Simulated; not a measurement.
## Electronic structure of FeSi54 (cell charge +1, with a compensating background) (cell with a defect) in real space

FeSi54 (cell charge +1, with a compensating background) (cell with a defect), 55 atoms, a = 11.60 Å, b = 11.60 Å, c = 11.60 Å, α = 60.00°, β = 60.00°, γ = 60.00°.

Spin-polarised.

These are results of an electronic-structure code, DFT PBE, scalar-relativistic, plane waves, PAW, not measurements.

Core electrons are frozen (PAW), and the valence fields are smoothed inside the atomic spheres.

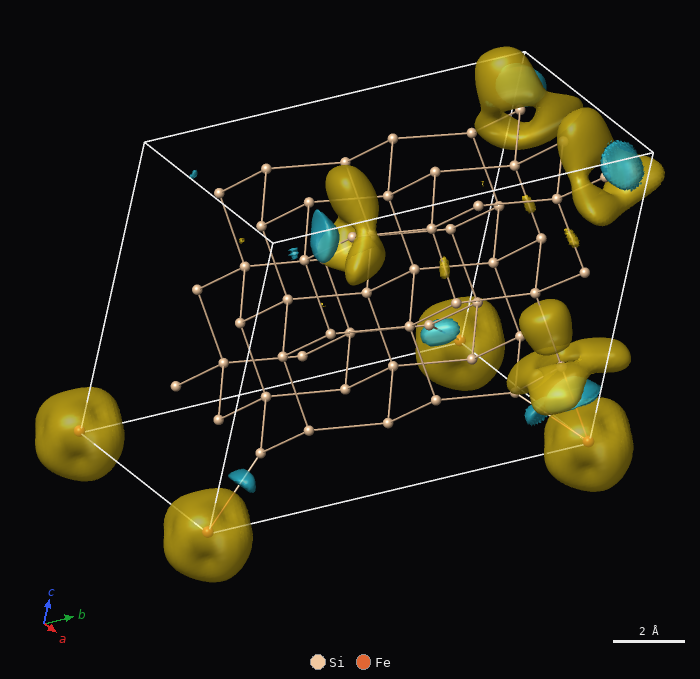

Figure 1. Isosurfaces of the magnetisation density (up minus down) at +0.008 (yellow) and −0.008 e/Å³ (cyan), seen slightly off an axis. Sticks mark near contacts.

**Where is the spin, and how is it ordered?**

The largest spin moments sit on Fe: +2.2 μB in one cell of 55 atoms: a single local moment. The cell of the calculation (55 atoms) carries 3.0 μB of net spin moment.

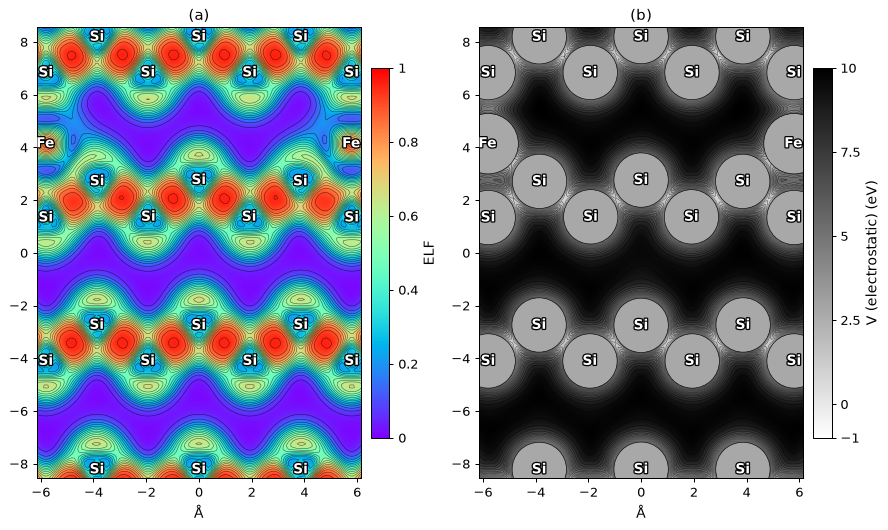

Figure 2. (a) electron localisation function; (b) electrostatic potential energy of an electron on the (011̄) plane of the calculation cell. Grey discs cover the atomic cores in the potential map.

**Interpret the plot.**

- The section cuts through Si and Fe sites.
- Si–Si (2.36 Å): the ELF peaks at about 0.95 between the atoms.
- Fe–Si (2.42 Å): the ELF peaks at about 0.60 in the valence shell of Si, 0.9 Å from its nucleus, and is about 0.40 at the midpoint.
- Fe–Si (2.70 Å): the ELF peaks at about 0.65 in the valence shell of Si, 0.9 Å from its nucleus, and is about 0.40 at the midpoint.
- The features right at Fe lie inside the PAW spheres, where the map follows smoothed inner orbitals and isn't to be read closely.
- Outside the cores the potential energy rises away from the atoms and is highest about 2.3 Å from the nearest atoms; its zero is arbitrary.

**Does the calculation give a band gap?**

It is metallic or semimetallic at this level of theory: no gap opens.

The PBE relaxation behind this (55 atoms in its input) took 3.1 min of wall time on 8 threads of Intel Xeon 6975P-C (Granite Rapids), with a peak memory of 8.6 GiB. The command was `dft run input.yaml --threads 8 --pin off --max-ram 20480MiB --backend cpu --events-out ev --progress --plain --runs-dir out`. The host was shared, and the program was a development build.
